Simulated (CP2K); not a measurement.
# Cu: 6 runs along one coordinate

System: Cu (2 atoms in the cell).
Method: Kohn-Sham DFT of a periodic cell, PBEsol, GTH-PBE with UZH-TZVP basis, no spin polarisation (CP2K 2026.2).

The 6 runs differ only in the geometry, by an even scaling of the cell at fixed fractional positions. The structure derives from a Materials Project entry.

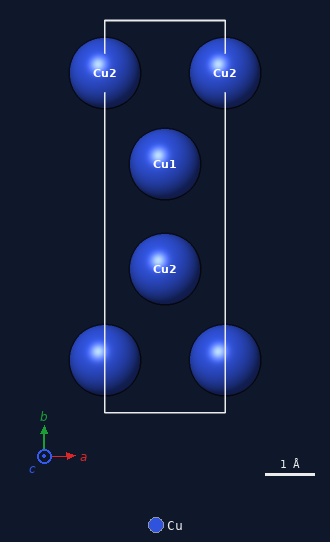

Figure 1. The structure of run 4 (spheres-only view of the cell 2 times as large as that of the calculation, set on its symmetry axes, along the c axis; atoms are numbered from 1 in the order of the input). An atom can appear more than once, as a periodic image.

## Input of run 4
```
&GLOBAL
  PROJECT cu_eos
  RUN_TYPE ENERGY_FORCE
  PRINT_LEVEL LOW
&END GLOBAL
&FORCE_EVAL
  METHOD QS
  STRESS_TENSOR ANALYTICAL
  &DFT
    BASIS_SET_FILE_NAME BASIS_MOLOPT_UZH
    POTENTIAL_FILE_NAME POTENTIAL_UZH
    WFN_RESTART_FILE_NAME previous-RESTART.kp
    &MGRID
      CUTOFF 450
      REL_CUTOFF 60
      NGRIDS 5
    &END MGRID
    &QS
      METHOD GPW
      EPS_DEFAULT 1.0E-10
    &END QS
    &KPOINTS
      SCHEME MONKHORST-PACK 11 11 11
      GAMMA_CENTERED T
      SYMMETRY T
      SYMMETRY_BACKEND SPGLIB
    &END KPOINTS
    &SCF
      SCF_GUESS RESTART
      EPS_SCF 1.0E-6
      MAX_SCF 100
      ADDED_MOS 16
      CHOLESKY OFF
      EPS_EIGVAL 1.0E-7
      &DIAGONALIZATION ON
        ALGORITHM STANDARD
      &END DIAGONALIZATION
      &MIXING ON
        METHOD BROYDEN_MIXING
        ALPHA 0.4
        BETA 1.5
        NBUFFER 8
      &END MIXING
      &SMEAR ON
        METHOD FERMI_DIRAC
        ELECTRONIC_TEMPERATURE 580.23
      &END SMEAR
    &END SCF
    &XC
      &XC_FUNCTIONAL
        &GGA_X_PBE_SOL
        &END GGA_X_PBE_SOL
        &GGA_C_PBE_SOL
        &END GGA_C_PBE_SOL
      &END XC_FUNCTIONAL
    &END XC
    &PRINT
      &KPOINTS ON
      &END KPOINTS
      &MULLIKEN ON
      &END MULLIKEN
      &MO ON
        ENERGIES T
        OCCUPATION_NUMBERS T
        &EACH
          QS_SCF 0
        &END EACH
        ADD_LAST NUMERIC
      &END MO
    &END PRINT
  &END DFT
  &SUBSYS
    &CELL
      ABC 4.1864173653 4.1864173652 2.4918900114
      ALPHA_BETA_GAMMA 90.0000000000 90.0000000000 145.9271980115
      PERIODIC XYZ
    &END CELL
    &COORD
      Cu  3.1617836489 0.3139739169 1.8689175086
      Cu  -2.4430861988 2.0314490611 0.6229725029
    &END COORD
    &KIND Cu
      BASIS_SET TZVP-MOLOPT-PBE-GTH-q11
      POTENTIAL GTH-PBE-q11
    &END KIND
    &PRINT
      &ATOMIC_COORDINATES ON
      &END ATOMIC_COORDINATES
      &CELL ON
      &END CELL
    &END PRINT
  &END SUBSYS
  &PRINT
    &FORCES ON
    &END FORCES
    &STRESS_TENSOR ON
    &END STRESS_TENSOR
  &END PRINT
&END FORCE_EVAL
```

Command:
```bash
OMP_NUM_THREADS=1 cp2k.psmp -i cu_eos.inp -o cu_eos.out
```

Run 5 has the same physical settings and fractional positions; its lattice vectors (Å) are:
```
   4.213603    0.000000    0.000000
  -3.490238    2.360653    0.000000
   0.000000    0.000000    2.508072
```

## Results, with one run withheld

| run | volume per atom (Å³) | free energy per atom, from the lowest run given (meV) | pressure (GPa) |
| --- | --- | --- | --- |
| 1 | 11.274 | 24.31 | 11.83 |
| 2 | 11.514 | 9.85 | 7.56 |
| 3 | 11.754 | 1.42 | 3.78 |
| 4 | 12.234 | 0.00 | −2.58 |
| 5 | 12.474 | ? | ? |
| 6 | 12.714 | 16.46 | −7.60 |

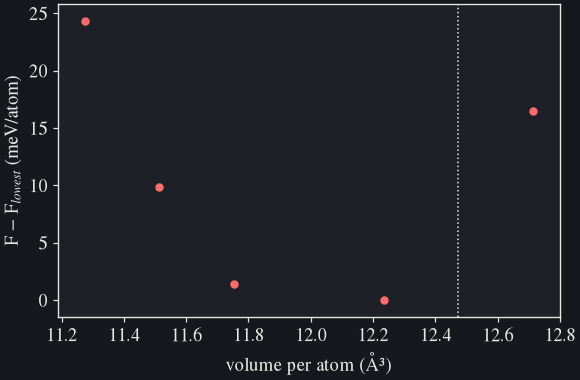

Figure 2. Free energy per atom of the runs given; the dotted line marks run 5.

What should run 5 give?

A cubic polynomial in V^(−2/3) (the Birch–Murnaghan form), fitted to the 5 runs given, misses them by at most 0.04 meV per atom. With x = V^(−2/3) − 0.19207 Å⁻², it reads F = −0.89368 + 1153.4 x + 3.7408e+05 x² − 2.4364e+05 x³ (meV per atom). At run 5 it gives 6.21 meV per atom, and the run itself gives 5.32. The slope of the fit gives a pressure −dF/dV of −5.53 GPa there, and the run prints −5.25 GPa. The two needn't agree exactly: the fit is approximate, and the printed stress carries an error of its own. The fit has its minimum at 12.024 Å³ per atom, where V d²F/dV² gives 161 GPa. Cell shape and fractional positions are held, so this is the stiffness under even scaling; the relaxed bulk modulus wasn't computed. The fit misses that run by 0.89 meV per atom.

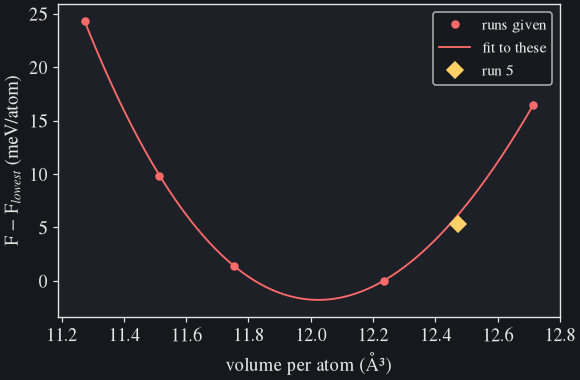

Figure 3. The fit and the withheld run.

## Some lines of the output (run 5)
```
[...]
 CELL| Volume [angstrom^3]:                                            24.947426
 CELL_REF| Volume [angstrom^3]:                                        24.947426
                        Smear method:                                FERMI_DIRAC
  Step     Update method      Time    Convergence         Total energy    Change
  Fermi energy:                                                 0.21159065823196
  Total energy:                                               -95.34461970360861
  Total energy (extrapolated to T->0):                        -95.34453855957454
 MO| E(Fermi):            0.211591 a.u.          5.757675 eV
```

Run times: 6 timed runs behind this (PBEsol single point; inputs of 2 atoms) took 5.4 to 6.1 min of wall time each (median 5.7 min), on one thread of Arm Neoverse V2. The hosts were shared, so the times are rough.
